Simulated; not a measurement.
## Band-structure calculation of PtS₂ (part 2 of 2)

PtS₂ (P-3m1, 3 atoms in the cell); DFT, r2SCAN0, plane waves, PAW, no spin polarisation; cutoff 500 eV, 6×6×4 k-mesh, fixed occupations. The structure derives from an entry of the Crystallography Open Database. The geometry comes from this level: r2scan-rvv10.

Geometry of the input (Å; fractional positions):
```
3.5526  0.0000  0.0000
-1.7763  3.0767  0.0000
0.0000  0.0000  5.1228
Pt 0.0000  0.0000  0.0000
S  0.3333  0.6667  0.2393
S  0.6667  0.3333  0.7607
```

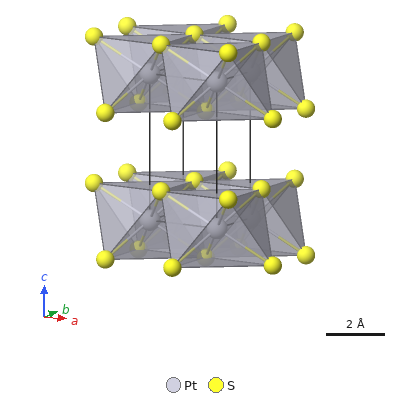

**Figure 1.** The structure (polyhedral view of the cell of the calculation, seen slightly off an axis; polyhedra are completed across the faces of the cell).

Output, continued:
```
SCF iter   1: F=—  HF=-14345.710407 eV  |F-HF|=—  |Δ(HF+E_count)|=         —  Δρ=5.60e-3  dr2=6.86e-3  dr2_τ=1.65e-3  ethr=1.90e-7  ⟨swp⟩=7.6  Hψ=2539  notcnv=0
preconditioner: auto → none  [insulator: Δε(μ)=2.092 eV  Ē_g=12.291 eV  n_scr=22 (ndim 8)  ℏωp=23.3 eV  f_vac=0.018]
SCF iter   2: F=—  HF=-14345.708092 eV  |F-HF|=—  |Δ(HF+E_count)|=   2.31e-3  Δρ=1.45e-3  dr2=2.82e-3  dr2_τ=1.01e-4  ethr=1.90e-7  ⟨swp⟩=4.2  Hψ=1825  notcnv=0
SCF iter   3: F=—  HF=-14345.722185 eV  |F-HF|=—  |Δ(HF+E_count)|=   1.41e-2  Δρ=1.77e-3  dr2=6.20e-4  dr2_τ=6.94e-5  ethr=1.90e-7  ⟨swp⟩=4.9  Hψ=1860  notcnv=0
SCF iter   4: F=—  HF=-14345.722084 eV  |F-HF|=—  |Δ(HF+E_count)|=   1.00e-4  Δρ=3.42e-4  dr2=2.08e-4  dr2_τ=2.47e-6  ethr=1.90e-7  ⟨swp⟩=3.2  Hψ=1444  notcnv=0
SCF iter   5: F=—  HF=-14345.722880 eV  |F-HF|=—  |Δ(HF+E_count)|=   7.96e-4  Δρ=5.44e-4  dr2=1.22e-4  dr2_τ=8.50e-6  ethr=1.35e-7  ⟨swp⟩=4.0  Hψ=1546  notcnv=0
SCF iter   6: F=—  HF=-14345.722855 eV  |F-HF|=—  |Δ(HF+E_count)|=   2.56e-5  Δρ=4.63e-5  dr2=1.10e-5  dr2_τ=5.21e-8  ethr=1.35e-7  ⟨swp⟩=3.0  Hψ=1250  notcnv=0
SCF iter   7: F=-14345.722904 eV  HF=-14345.722905 eV  |F-HF|=1.79e-6  |Δ(HF+E_count)|=   5.10e-5  Δρ=1.04e-4  dr2=3.60e-6  dr2_τ=2.56e-7  ethr=3.41e-9  ⟨swp⟩=4.5  Hψ=1682  notcnv=0  defer=1
SCF 2 stopped early in 7 iterations: F = -14345.722904 eV  dr2 = 3.60e-6
  Residual-converged pass: ⟨swp⟩=3.0  Hψ=1157  notcnv=0  max |occ|·‖R‖ = 6.6e-6 eV (tolerance 6.7e-6 eV)  dr2=3.60e-6  dr2_τ=2.56e-7  dr2_onsite=1.01e-7  max |Δocc| = 0.0e0
  greatest PAW one-centre occupation: 1.001 electrons in one spin orbital (limit 2), on the Pt atom at site 0 (counted from 0), in its partial waves of l = 0
hybrid outer 1: dexx = +1.877e-2 eV, tail = 3.18e-5 eV
Frozen-core exchange: fock
SCF iter   1: F=—  HF=-14345.722968 eV  |F-HF|=—  |Δ(HF+E_count)|=         —  Δρ=6.92e-5  dr2=9.06e-7  dr2_τ=3.75e-7  ethr=5.31e-7  ⟨swp⟩=3.0  Hψ=1128  notcnv=0
preconditioner: auto → none  [insulator: Δε(μ)=2.162 eV  Ē_g=12.322 eV  n_scr=22 (ndim 8)  ℏωp=23.3 eV  f_vac=0.019]
SCF iter   2: F=—  HF=-14345.722968 eV  |F-HF|=—  |Δ(HF+E_count)|=   6.27e-8  Δρ=2.00e-5  dr2=9.89e-8  dr2_τ=2.10e-8  ethr=2.78e-9  ⟨swp⟩=3.3  Hψ=1322  notcnv=0
SCF iter   3: F=—  HF=-14345.722968 eV  |F-HF|=—  |Δ(HF+E_count)|=   3.10e-7  Δρ=5.45e-6  dr2=1.36e-8  dr2_τ=2.54e-9  ethr=9.22e-11  ⟨swp⟩=4.2  Hψ=1509  notcnv=0  defer=6
SCF iter   4: F=—  HF=-14345.722968 eV  |F-HF|=—  |Δ(HF+E_count)|=   2.39e-9  Δρ=1.83e-6  dr2=4.12e-9  dr2_τ=1.91e-10  ethr=4.08e-11  ⟨swp⟩=2.5  Hψ=1021  notcnv=0  defer=1
SCF iter   5: F=—  HF=-14345.722968 eV  |F-HF|=—  |Δ(HF+E_count)|=  5.57e-10  Δρ=2.58e-7  dr2=1.47e-9  dr2_τ=2.93e-12  ethr=9.13e-12  ⟨swp⟩=3.0  Hψ=1120  notcnv=0
SCF iter   6: F=-14345.722968 eV  HF=-14345.722968 eV  |F-HF|=1.02e-10  |Δ(HF+E_count)|=   7.87e-9  Δρ=1.03e-6  dr2=3.62e-10  dr2_τ=1.84e-11  ethr=1.45e-12 (applied; sched 1.00e-12)  ⟨swp⟩=5.0  Hψ=1511  notcnv=0
SCF 3 converged in 6 iterations: F = -14345.722968 eV  dr2 = 3.62e-10
  Residual-converged pass: ⟨swp⟩=2.2  Hψ=896  notcnv=0  max |occ|·‖R‖ = 5.2e-7 eV (tolerance 5.4e-7 eV)  dr2=3.61e-10  dr2_τ=1.85e-11  dr2_onsite=1.04e-11  max |Δocc| = 0.0e0
hybrid outer 2: dexx = +5.656e-7 eV, tail = 1.96e-8 eV, Δε = 1.96e-3 eV (about 5.40e-5 eV left of the loop's levels), ΔF = 2.31e-3 eV/Å (tail 6.51e-4)
NSCF: frozen V_eff on 9 k-points
hybrid SCF converged: 2 outer / 13 inner (+5 warm-up), last move |dexx| = 5.66e-7 eV, tail = 1.96e-8 eV
Stability not checked: this state was not tested for a lower state beside it, because the functional holds exact exchange (a hybrid, or Hartree-Fock), whose exchange loop this test does not read (fock_operator; see scf.lower_state_search)
Free energy (F): -14345.722968 eV
Frozen-core exchange: fock
Harris-Foulkes:  -14345.722968 eV  (|F-HF|=1.02e-10)
Internal energy: -14345.722968 eV  (E = F + TS)
E sigma→0 (E₀):  -14345.722968 eV
Fermi energy:    9.723956 eV
--- Per-component energies (eV) ---
  E_band       = -412.746574
  E_kinetic    = 848.419612
  E_local      = -3108.854374  (includes V_loc(G=0)·N_el)
  E_nonlocal   = 256.763397
  E_hartree    = 1226.841962
  E_xc         = -335.491329
  E_vxc        = -401.665991  (∫ρ·V_xc dr)
  E_exx        = -98.617110  (= α·E_x^exact, valence–valence)
  E_paw        = -10692.134738  (= ΣΔE_a)
  E_vpaw       = -284.560415  (= ΣTr[D̂ρ^β])
  E_aug_tail   = 0.000157  (compensation charges beyond the density's cutoff)
  E_vtau       = 20.700703  (kinetic-family band-sum trace: ∫τ·v_τ [+ j·A + Jᵃ·Aᵃ] dr)
  E_ewald      = -2440.132626
  E_core_change = -2.517918  (= ΣΔE_core)
  E_smearing   = -0.000000  (= −TS)
  E_closure    = 0.000000  (closes the sum)
  Σ components = -14345.722968   (vs F -14345.722968, Δ=0.00e0)
--- Forces (eV/Å), atoms counted from 1 ---
  atom   1  Pt     0.00000000     0.00000000     0.00000000
  atom   2  S      0.00000000    -0.00000000    -0.43413276
  atom   3  S      0.00000000     0.00000000     0.43413276
  max |Σ_I F_I| component: 5.55e-17 eV/Å
--- Stress (GPa, compression-positive) ---
       -3.037777       0.000000       0.000000
        0.000000      -3.037777       0.000000
        0.000000      -0.000000      -0.821769
  P = ⅓ Tr σ = -2.2991 GPa (-22.991 kbar)
--- Band table (eV; the first three rows and the last of 24) ---
  k-point 0: bands = ["-95.7999", "-48.2400", "-48.2400", "-48.1402", "-7.5388", "-4.3595", "1.6837", "2.2234", "2.2234", "4.8606", "4.8606", "6.9039", "8.5251", "8.5251", "9.7240", "13.2582", "13.2582", "16.1659", "17.1564"]
  k-point 1: bands = ["-95.7999", "-48.2401", "-48.2401", "-48.1401", "-7.3625", "-4.7868", "2.2379", "2.2379", "2.3215", "4.8472", "4.8472", "6.8693", "8.3959", "8.3959", "8.9062", "13.5649", "13.5649", "16.5231", "18.0629"]
  k-point 2: bands = ["-95.7999", "-48.2401", "-48.2401", "-48.1401", "-7.1311", "-5.2368", "2.2527", "2.2527", "3.0408", "4.8340", "4.8340", "6.7669", "8.1251", "8.2742", "8.2742", "13.8879", "13.8879", "17.0662", "18.8936"]
  k-point 23: bands = ["-95.7995", "-48.2544", "-48.2544", "-48.1337", "-5.1626", "-5.1626", "2.4518", "2.4518", "2.7378", "4.7279", "4.7279", "5.1865", "5.5792", "7.0547", "7.0547", "13.3663", "13.3663", "18.9510", "19.6198"]
```

File bands.tsv:
```
# k_distance	band_0	band_1	band_2	band_3	band_4	band_5	band_6	band_7	band_8	band_9	band_10	band_11	band_12	band_13	band_14	band_15	band_16	band_17	band_18
# fermi_ev = 9.723956
# lock_threshold_ev = 1e-6
# [0, 0, 0] at k_distance = 0.000000
# [0.5, 0, 0] at k_distance = 1.021104
# [0.3333333333, 0.3333333333, 0] at k_distance = 1.610639
# [0, 0, 0.5] at k_distance = 2.939655
# [0.5, 0, 0.5] at k_distance = 3.960759
# [0.3333333333, 0.3333333333, 0.5] at k_distance = 4.550294
# [0, 0.169271, 0.1875] at k_distance = 5.525304
# [0, 0.28125, 0.299479] at k_distance = 5.792062
# [0, 0.25, 0.3333333333] at k_distance = 5.868200
# levels_relative_to = fermi_ev
# free_energy_ev = -14345.722968
# largest_residual_norms_ev = 2.915e-4 9.022e-4 9.628e-4 9.209e-4 3.207e-4 2.998e-4 1.009e-3 1.010e-3 8.588e-4 2.654e-3 2.659e-3 1.976e-3 1.352e-3 1.216e-3 1.216e-3 1.580e-3 1.633e-3 2.504e-3 1.737e-3
0.000000	-105.523822	-57.963957	-57.963957	-57.864116	-17.262736	-14.083503	-8.040265	-7.500543	-7.500543	-4.863401	-4.863401	-2.820049	-1.198808	-1.198808	0.000000	3.534287	3.534287	6.441935	7.432437
1.021104	-105.523491	-57.985506	-57.968148	-57.858333	-15.180183	-14.910252	-8.353989	-6.729803	-6.187089	-4.779184	-4.231863	-4.017713	-3.654554	-3.580400	-3.035493	3.017984	4.155850	7.274385	8.316329
1.610639	-105.523451	-57.978464	-57.978464	-57.857746	-14.900344	-14.900344	-7.446872	-7.048185	-7.048185	-5.356847	-5.356847	-4.594329	-3.087117	-1.986199	-1.986199	2.200881	2.200881	7.022136	10.265164
2.939655	-105.523823	-57.964093	-57.964093	-57.864011	-16.855063	-14.960804	-7.471249	-7.471249	-6.683160	-4.889934	-4.889934	-2.957083	-1.598839	-1.449744	-1.449744	4.163954	4.163954	7.342211	9.169639
3.960759	-105.523487	-57.985520	-57.968073	-57.858427	-15.319278	-14.669988	-8.626806	-6.866398	-6.005441	-5.757654	-4.233793	-4.072851	-3.591877	-3.134758	-1.674971	3.184321	3.805210	6.976890	7.230739
4.550294	-105.523448	-57.978312	-57.978312	-57.857623	-14.886601	-14.886601	-7.272197	-7.272197	-6.986134	-4.996029	-4.996029	-4.537441	-4.144806	-2.669267	-2.669267	3.642367	3.642367	9.227076	9.895864
5.525304	-105.523730	-57.969482	-57.965053	-57.862625	-16.768291	-14.453926	-7.742856	-7.249219	-6.902768	-5.401284	-5.086348	-3.471453	-1.852546	-1.226679	-0.102974	2.728590	3.141254	7.506178	8.525689
5.792062	-105.523628	-57.976976	-57.966392	-57.860790	-16.077848	-14.720510	-7.809316	-6.969458	-6.527217	-5.944798	-5.133445	-3.907085	-1.850082	-1.672897	-0.492216	1.932158	3.035360	6.868434	8.560385
5.868200	-105.523664	-57.974904	-57.965997	-57.861341	-16.204228	-14.776436	-7.778247	-7.036612	-6.395723	-5.954347	-5.169524	-3.808846	-1.654988	-1.470189	-0.470569	1.988662	3.004641	7.005127	8.804329
```

File v_z.tsv:
```
# z_ang	v_es[eV]	v_tot[eV]
# format = dft-planar-average/11
# xc	r2scan0
# density_cutoff_ev	2000
# datasets	Pt=:simpson_from_first_knot:soft:fock:shift=0	S=:simpson_from_first_knot:soft:fock:shift=0
# lattice	3.552624005	0.000000000	0.000000000
# lattice	-1.776312002	3.076662638	0.000000000
# lattice	0.000000000	0.000000000	5.122833061
# sites	3
# site	78	0.000000000	0.000000000	0.000000000
# site	16	0.000000000	2.051108425	1.225658918
# site	16	1.776312002	1.025554213	3.897174142
0.000000	-4.064799e0	-1.590724e1
0.128071	-3.774150e0	-1.556962e1
0.256142	-2.937706e0	-1.461876e1
0.384212	-1.752306e0	-1.323006e1
0.512283	-5.326815e-1	-1.171754e1
0.640354	5.838765e-1	-1.028676e1
0.768425	1.626955e0	-8.934444e0
0.896496	2.547245e0	-7.723268e0
1.024567	3.222694e0	-6.791969e0
1.152637	3.742971e0	-5.995949e0
1.280708	4.284216e0	-5.110139e0
1.408779	4.954719e0	-3.995777e0
1.536850	5.905963e0	-2.549547e0
1.664921	7.303725e0	-6.820244e-1
1.792992	9.149331e0	1.673132e0
1.921062	1.111425e1	4.152603e0
2.049133	1.274301e1	6.290636e0
2.177204	1.381907e1	7.874043e0
2.305275	1.445612e1	8.959324e0
2.433346	1.480386e1	9.579956e0
2.561417	1.491341e1	9.750034e0
2.689487	1.480386e1	9.579956e0
2.817558	1.445612e1	8.959324e0
2.945629	1.381907e1	7.874043e0
3.073700	1.274301e1	6.290636e0
3.201771	1.111425e1	4.152603e0
3.329841	9.149331e0	1.673132e0
3.457912	7.303725e0	-6.820244e-1
3.585983	5.905963e0	-2.549547e0
3.714054	4.954719e0	-3.995777e0
3.842125	4.284216e0	-5.110139e0
3.970196	3.742971e0	-5.995949e0
4.098266	3.222694e0	-6.791969e0
4.226337	2.547245e0	-7.723268e0
4.354408	1.626955e0	-8.934444e0
4.482479	5.838765e-1	-1.028676e1
4.610550	-5.326815e-1	-1.171754e1
4.738621	-1.752306e0	-1.323006e1
4.866691	-2.937706e0	-1.461876e1
4.994762	-3.774150e0	-1.556962e1
```

Key numbers:

| quantity | value |
| --- | --- |
| outcome | converged |
| space group (tolerance 0.01 Å) | P-3m1 (164) |
| electrons treated | 30 |
| free energy | −14345.7230 eV |
| Fermi energy | 9.724 eV |
| gap on the k-point mesh | 2.16 eV |
| pressure | −2.30 GPa |
| largest force (length of the vector) | 0.434 eV/Å |
| hardware | 2 threads of Arm Neoverse V1, 24 GiB of memory available, shared host |
| wall time | 98 s (CPU time 3.1 min) |
| peak memory | 1.7 GiB |

Remarks:

The program warns: the exchange loop's threshold is looser than advised for the stress; the SCF threshold is looser than advised for the printed stress. Spin–orbit coupling is left out, which matters for Pt.
